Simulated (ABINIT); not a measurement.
Geometry relaxation, with input and output: Sb (part 4 of 4)

The same run, continued: Sb (2 atoms in the cell); Kohn-Sham DFT of a periodic cell, AM05, JTH PAW PBE v2.0, no spin polarisation (ABINIT 10.8.3); cutoff 517.02 eV, 9×9×5 k-mesh, fermi-dirac of 0.05 eV. The structure derives from a Materials Project entry.

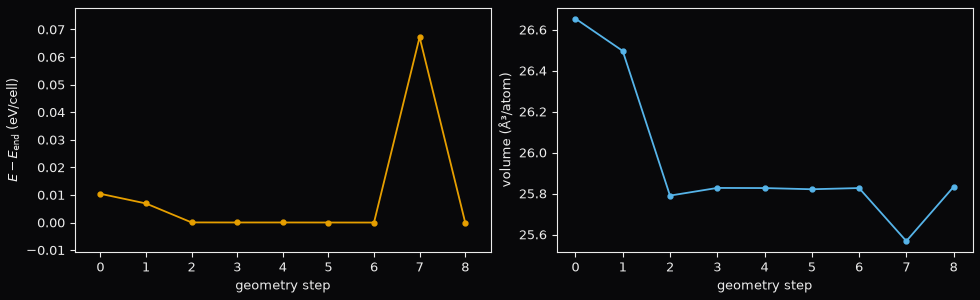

**Figure 1.** Progress of the relaxation, step by step (steps are counted from 0).

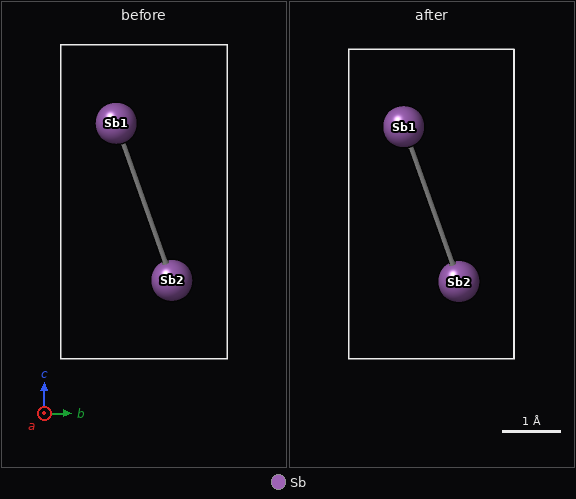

**Figure 2.** Before (left) and after (right) the relaxation, at one scale (ball-and-stick view of the cell of the calculation, along the a axis). The atoms keep their places relative to the cell (all moves are under 0.005 Å). The drawn cell changes as follows: a = b 3.355 → 3.326 Å (−0.8 %), c 5.470 → 5.392 Å (−1.4 %); the volume changes by −3.1 %. Among the contacts that change: Sb1–Sb2 3.351 → 3.310 Å, Sb1–Sb1 3.355 → 3.326 Å. The space group stays P6_3/mmc (No. 194). After 8 geometry steps the energy has fallen by 10.4 meV per cell of the calculation. All forces vanish by symmetry, so only the cell relaxes. (Atoms are counted from 1 in the order of the input.)

The run was set up as follows.

**The input**
```
# Pseudopotentials
pp_dirpath "./"
pseudos "Sb.GGA_PBE-JTH.xml"

# Structure
acell 6.3391475473 6.3391475473 10.3371054862
rprim
     1.0000000000     0.0000000000     0.0000000000
    -0.5000000000     0.8660254038     0.0000000000
     0.0000000000     0.0000000000     1.0000000000
ntypat 1
znucl 51
natom 2
typat 1 1
xred
     0.6666666667     0.3333333333     0.7500000000
     0.3333333333     0.6666666667     0.2500000000
chkprim 0
chksymtnons 0
tolsym 1.0e-6

# Plane-wave basis
ecut 19.0
pawecutdg 38.0
pawxcdev 0

# k points
kptopt 1
ngkpt 9 9 5
nshiftk 1
shiftk 0.0 0.0 0.0

# Exchange and correlation
ixc -120135

# Bands and occupations
nband 19
occopt 3
tsmear 0.05 eV

# SCF cycle
nstep 100
tolvrs 1.0e-9

# Output
iomode 3
prtwf 0
prtden 0
prteig 0
prtebands 0
enunit 1

# Relaxation
ionmov 2
ntime 60
tolmxf 0.0001
optcell 2
dilatmx 1.08
ecutsm 0.5
```

Launch command:
```bash
abinit run.abi > log 2>&1
```

**Results in brief**

| quantity | value |
| --- | --- |
| outcome | converged |
| space group (tolerance 0.01 Å) | P6₃/mmc (194) |
| electrons treated | 30 |
| free energy | −4495.3727 eV |
| Fermi energy | 8.435 eV |
| gap on the k-point mesh | none (metallic) |
| pressure | 0.01 GPa |
| final volume | 51.67 Å³ |
| largest force (length of the vector) at the end | under 0.001 eV/Å |
| final cell | a = 3.326 Å, b = 3.326 Å, c = 5.392 Å, α = 90.00°, β = 90.00°, γ = 120.00° |
| hardware | 1 thread of Arm Neoverse V2, 24 GiB of memory available, shared host |
| wall time | 5.2 min |
| peak memory | 0.15 GiB |
